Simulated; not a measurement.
## Band-structure calculation of CrSBr (part 1 of 2)

- system: CrSBr (12 atoms in the cell)
- method: DFT PBE+U+D3(BJ), scalar-relativistic, plane waves, PAW, Ueff = 3.7 eV on Cr d, spin-polarised

The structure derives from a Materials Project entry. Figures and captions count atoms from 1; the log counts them from 0 in places.

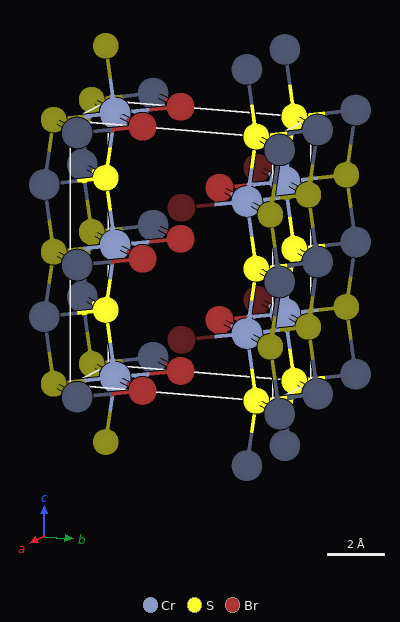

**Figure 1.** The structure (ball-and-stick view of the cell of the calculation, seen slightly off an axis; neighbours outside the cell are drawn fainter). Near neighbours in the crystal (not all of them lie inside the picture): Cr has 2 Br at 2.52 Å and 4 S at 2.41 to 2.45 Å; S has 4 Cr at 2.41 to 2.45 Å; Br has 2 Cr at 2.52 Å.

Results in brief

```json
{"quantity": "outcome", "value": "converged"}
{"quantity": "space group (tolerance 0.01 Å)", "value": "P2₁/m (11)"}
{"quantity": "electrons treated", "value": "108"}
{"quantity": "free energy", "value": "−28256.6154 eV"}
{"quantity": "Fermi energy", "value": "6.419 eV"}
{"quantity": "gap on the k-point mesh", "value": "1.36 eV"}
{"quantity": "gap on the band path", "value": "1.36 eV"}
{"quantity": "net moment of the cell", "value": "0.00 μB"}
{"quantity": "integrated absolute moment", "value": "15.07 μB"}
{"quantity": "pressure", "value": "0.00 GPa"}
{"quantity": "largest force (length of the vector)", "value": "0.002 eV/Å"}
{"quantity": "hardware", "value": "8 threads of Arm Neoverse V2, 24 GiB of memory available, shared host"}
{"quantity": "wall time", "value": "46 s (CPU time 5.9 min)"}
{"quantity": "peak memory", "value": "3.9 GiB"}
```

Notes

Notes on the run: no lower state was ruled out. A lower state was found for this cell.

Input file
```yaml
crystal:
  lattice:
    - [-3.5550628519, 0.0, 0.0]
    - [0.0, -0.0195129857, -7.7980812167]
    - [0.0, -9.6310706084, -0.0236269561]
  atoms:
    - { symbol: Cr, position: [-0.5, -0.8722629688, -0.0003393686], spin: 3.3 }
    - { symbol: Cr, position: [0.0, -0.1277370312, -0.2496606314], spin: 3.3 }
    - { symbol: S, position: [-0.5, -0.9182376121, -0.2487959375] }
    - { symbol: S, position: [0.0, -0.0817623879, -0.0012040625] }
    - { symbol: Br, position: [0.0, -0.6427233717, 0.0003838615] }
    - { symbol: Br, position: [-0.5, -0.3572766283, -0.2503838615] }
    - { symbol: Cr, position: [-0.5, -0.8722630361, 0.4996606547], spin: -3.3 }
    - { symbol: Cr, position: [0.0, -0.1277369639, 0.2503393453], spin: -3.3 }
    - { symbol: S, position: [-0.5, -0.9182375264, 0.2512040551] }
    - { symbol: S, position: [0.0, -0.0817624736, 0.4987959449] }
    - { symbol: Br, position: [0.0, -0.6427234338, 0.5003839105] }
    - { symbol: Br, position: [-0.5, -0.3572765662, 0.2496160895] }
basis:
  ecutwfc: 420
  ecutrho_ratio: 4
kpoints:
  mp_grid: { grid: [6, 4, 2] }
  band_path:
    path:
      - [0.0, 0.0, 0.0]
      - [-0.5, 0.0, 0.0]
      - [-0.5, -0.5, 0.0]
      - [0.0, -0.5, 0.0]
      - [0.0, 0.0, 0.0]
      - [0.0, -0.5, -1.0]
      - [-0.5, -0.5, -1.0]
      - [-0.5, 0.0, 0.0]
      - [-0.5, 0.0, -1.0]
      - [0.0, 0.0, -1.0]
      - [0.0, 0.0, 0.0]
    npoints: 10
hamiltonian:
  xc: pbe
  hubbard: { sites: [{ species: Cr, l: d, u_eff: 3.7 }] }
  dispersion: d3bj
scf:
  occupations: { method: gaussian, width: 0.05 }
  lower_state_search: "off"
  n_extra_bands: 42
output:
  forces: true
  stress: true
  eigenvalues: true
  populations: true
  hubbard: { sites: [{ species: Cr, l: d }] }
  dos: { projected: true, de: 0.02, nscf_kmesh: { grid: [9, 6, 3] } }
  bader: false
magnetization:
  spin_polarized: true
checkpoint:
  read: start.run
  write: ck
  compress: false
  write_wavefunctions: false
  write_every: 100000
```

Command:
```bash
dft run input.yaml --threads 8 --pin off --max-ram 22528MiB --backend cpu --events-out ev --progress --plain --runs-dir out
```

The program's output
```
Warning: checkpoint.read: spin seed differs: saved c3c16ba38d22…, current 20a14658dfec…; the loaded state replaces the seed-built initial guess (but the starting_ns of a DFT+U solve that opens without the state's occupation matrices), so the run may converge into the producing seed's basin, or, where the symmetry group that follows from this deck's starting moments and starting_ns does not hold the saved magnetisation, lose that magnetisation at its first build. Where atoms have moved since the state was saved, this difference can also decide whether moments are moved with them. A self-consistent run of this deck without the state starts from its starting moments and, under a DFT+U term, its starting_ns
Cr: projections on atomic orbitals take those of the free atom [Ne] 3s2 3p6 3d5 4s1, of charge +0.00 (hamiltonian.pseudopotentials.projection_atoms); the dataset's partial waves leave at most 7.0e-7 of an orbital's norm unspanned inside its sphere
S: projections on atomic orbitals take those of the free atom [Ne] 3s2 3p4, of charge +0.00 (hamiltonian.pseudopotentials.projection_atoms); the dataset's partial waves leave at most 1.6e-7 of an orbital's norm unspanned inside its sphere
Br: projections on atomic orbitals take those of the free atom [Ar 3d10] 4s2 4p5, of charge +0.00 (hamiltonian.pseudopotentials.projection_atoms); the dataset's partial waves leave at most 2.8e-6 of an orbital's norm unspanned inside its sphere
scf.n_extra_bands = 42 over 54 filled bands (N_el = 108.0): the run solves 96 bands
Engine: dft, aarch64-unknown-linux-gnu
Pseudopotentials: kind: paw
Pseudopotential: Cr, paw, valence charge 14, recommended cutoff 420 eV (normal), Cr.paw
Pseudopotential: S, paw, valence charge 6, recommended cutoff 420 eV (normal), S.paw
Pseudopotential: Br, paw, valence charge 7, recommended cutoff 420 eV (normal), Br.paw
Functional definition: PBE
  parameter kappa = 0.804
  parameter beta = 0.06672455060314922
  exchange = pbe_x(kappa = kappa, mu = beta*pi^2/3)
  correlation = pbe_c(beta = beta)
Crystal: 12 atoms, lattice volume = 266.997 Å³
Basis set: ecut = 420 eV, 5189 PW (Γ), exchange–correlation on 48×108×144 points (8 copies of the dense FFT grid, shifted against one another)
Bands: 96, of which v1, the nominal top of the filled ones, is band 54 counted from 1 (53 counted from 0)
Symmetry: 4 space group operations
Space group: P21/m (ITA 11), of the structure as read, at distance tolerance 6.4e-5 Å
Magnetic group: BNS 11.55 (UNI 62), of the structure as read, at distance tolerance 6.4e-5 Å
k-points: 24 of 48
Non-local potential: Cr, projectors of the file, l = 0: 3, l = 1: 2, l = 2: 3, l = 3: 1
Non-local potential: S, projectors of the file, l = 0: 2, l = 1: 2, l = 2: 2
Non-local potential: Br, projectors of the file, l = 0: 2, l = 1: 2, l = 2: 2
PAW form: soft (Blöchl's): semilocal exchange-correlation on the pseudo side does not see the compensation charge
PAW one-centre angular grid: Cr, 590 points (default); XC on 64 Gauss nodes
PAW one-centre angular grid: S, 110 points (default); XC on 64 Gauss nodes
PAW one-centre angular grid: Br, 110 points (default); XC on 64 Gauss nodes
Initial density: read from a saved state, or passed on in memory by an earlier SCF of this step, an earlier step, the calling program or the single point that the run made first
Stability of the state it starts from, as read at its close in the collinear treatment: not read negative (Ritz values of 1 − χ₀K, real part plus size of imaginary part, from 1.0 to 1.0, by its mixing steps under the symmetry group of the SCF that read it); its run was given moments
Starting moments: Σ|m| = 13.2 μB on 4 of 12 sites; this step starts from the density that it was given
Initial wavefunctions: pseudopotential atomic-orbital guess
Functional: x = pbe(κ = 0.804, μ = 0.2195149727645171), c = pbe(β = 0.06672455060314922)
the translation (0, 0, 0.5) carries every atom to within crystal.symmetry.tolerance of an atom of its element with the starting moment reversed, but both spin channels are solved: the run starts from a saved state that isn't shown to keep it, or this solve from the single point that its walk made first
iter 1 solved again at ethr=8.44e-8 eV; its pass at ethr=3.10e-3 eV (dr2=9.12e-5 eV) is discarded
SCF iter   1: F=—  HF=-28256.615434 eV  |F-HF|=—  |Δ(HF+E_count)|=         —  Δρ=4.01e-7 (↑3.88e-7 ↓4.01e-7)  dr2=7.87e-10  dr2_m=1.74e-11  M=0.000 μB ∫|m|=15.080 μB  β_m=0.30  ethr=8.44e-8  ⟨swp⟩=6.1  Hψ=40737  notcnv=0  defer=6
eigensolver tolerance schedule: the retry pair's looser diagonalisation over-reported the residual by 115852.53 of it (diagonalisation noise at an unbounded share of the residual, at the tolerance the schedule requests for it); recorded, not acted on — ethr = c·dr2/N_el stays at c = 1.0e-1
preconditioner: auto → Resta (q_TF=auto, 2.346 Å⁻¹)  ε∞=3.6  [insulator: Δε(μ)=1.364 eV  Ē_g=12.199 eV  σ=0.050 eV  W_gap=1.00  n_scr=60 (ndim 8)  ℏωp=19.8 eV  f_vac=0.067  D(μ)=0.00/eV (n_scr^D=0)  ε∞_Penn≈3.6]
spin=Collinear: Resta preconditioning applied to the charge; magnetization (m = ρ↑ − ρ↓) channel mixes plain (no charge-response kernel on spin).
SCF iter   2: F=-28256.615432 eV  HF=-28256.615432 eV  |F-HF|=6.55e-11  |Δ(HF+E_count)|=   2.67e-6  Δρ=1.45e-7 (↑1.43e-7 ↓1.45e-7)  dr2=1.28e-10  dr2_m=5.63e-12  M=0.000 μB ∫|m|=15.080 μB  ethr=1.00e-12  ⟨swp⟩=11.1  Hψ=20943  notcnv=0
WARN: dispersion: an atom stands within reach of a switch of its C6 between two reference coordination numbers of its element: through that C6 alone, e_disp changes by 0.025 eV or more while the distances to its neighbours run over a stretch of 0.05 Å that contains this geometry (sites counted from 0 in the run's list of atoms or, in a supercell that it derives, in that cell's: here a list of 12) — site 0 (Cr): coordination number 6.008 (about 5.82 to 6.20 with every neighbour 0.05 Å farther or nearer), switch near 6.223 between the references 1.827 (weight 1.00) and 10.619 (weight 0.00), e_disp changing by some 0.03 eV; site 1 (Cr): coordination number 6.008 (about 5.82 to 6.20 with every neighbour 0.05 Å farther or nearer), switch near 6.223 between the references 1.827 (weight 1.00) and 10.619 (weight 0.00), e_disp changing by some 0.03 eV; site 6 (Cr): coordination number 6.008 (about 5.82 to 6.20 with every neighbour 0.05 Å farther or nearer), switch near 6.223 between the references 1.827 (weight 1.00) and 10.619 (weight 0.00), e_disp changing by some 0.03 eV; site 7 (Cr): coordination number 6.008 (about 5.82 to 6.20 with every neighbour 0.05 Å farther or nearer), switch near 6.223 between the references 1.827 (weight 1.00) and 10.619 (weight 0.00), e_disp changing by some 0.03 eV; some 0.12 eV in sum. This is how the published method behaves, and the energy and the forces stay consistent. Where you compare this geometry's total energy with another's, compare their components.e_disp too, and, where the geometries are yours to choose, keep both on one side of the switch, which a site's coordination number tells: a relaxation that ends in reach of it can search the other side under relax.adjacent_minimum: search, except where no move that the cell, the constraints and the symmetry allow carries the atom there
SCF 1 converged in 2 iterations: F = -28256.615432 eV  dr2 = 1.28e-10
  greatest PAW one-centre occupation: 1.000 electrons in one spin orbital (limit 2), on the Cr atom at site 1 (counted from 0), in its partial waves of l = 0
NSCF: frozen V_eff on 101 k-points
the translation (0, 0, 0.5) carries every atom to within crystal.symmetry.tolerance of an atom of its element with the starting moment reversed, but both spin channels are solved: the SCF whose density it solves on was not solved under it
NSCF: frozen V_eff on 50 k-points
the translation (0, 0, 0.5) carries every atom to within crystal.symmetry.tolerance of an atom of its element with the starting moment reversed, but both spin channels are solved: the SCF whose density it solves on was not solved under it
WARN: this result may not be the lowest state: it starts from a saved state, and a run that led to that state saw a lower one. See that run's warnings
SCF converged after 2 iterations
Magnetization: 0.0000 μB (54.0000 up, 54.0000 down)
Absolute magnetization: 15.0721 μB (∫|ρ↑−ρ↓|, with the PAW one-centre terms)
Spin contamination: 6.7239 ħ² per cell (⟨S²⟩ above its minimum at these occupations)
Per-site moments (μB) at R_I (Å): [(2.9955516828483715, 0.9958943752670246), (2.995551682848372, 0.9958943752670246), (-0.1473245176774877, 0.9958943752670246), (-0.1473245176774874, 0.9958943752670246), (-0.06948253316647846, 1.040595908414397), (-0.06948253316647907, 1.0405959084143972), (-2.9955518057990633, 0.9958944157487639), (-2.995551805799065, 0.9958944157487643), (0.1473245431157315, 0.9958944157487643), (0.14732454311572923, 0.9958944157487639), (0.06948252884916767, 1.0405959209243105), (0.06948252884916757, 1.04059592092431)]
Free energy (F): -28256.615432 eV
Harris-Foulkes:  -28256.615432 eV  (|F-HF|=6.55e-11)
Internal energy: -28256.615432 eV  (E = F + TS)
E sigma→0 (E₀):  -28256.615432 eV
Fermi energy:    6.418873 eV
```
